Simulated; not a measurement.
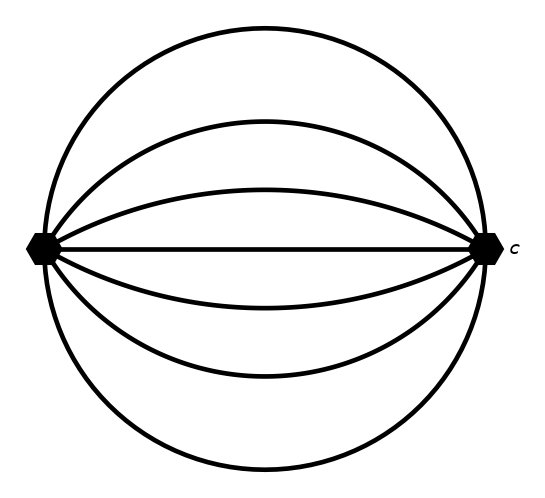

Stereographic projection: heavy lines are mirror planes (a heavy rim: a mirror in the plane of the page); lens, triangle, square and hexagon are 2-, 3-, 4- and 6-fold axes, a lens in an open square is −4, a triangle in an open hexagon −6; thin dashed diameters join the ends of axes that lie in the page; a small open circle marks inversion. The a axis points at the viewer. Computed from the symmetry operations of a computed or model structure of composition SiC.

Name the crystal class.

Answer. 6mm (C6v), order 12, hexagonal system: one sixfold axis, six mirror planes.

Which physical properties does it allow?

Answer. It is not centrosymmetric; polar, so pyroelectricity and piezoelectricity are allowed; it is not chiral.

Run time: a run of the PBE fixed-volume relaxation behind this (4 atoms in its input) took 13 s on one thread of Arm Neoverse V1. The host was shared, and the program was a development build.
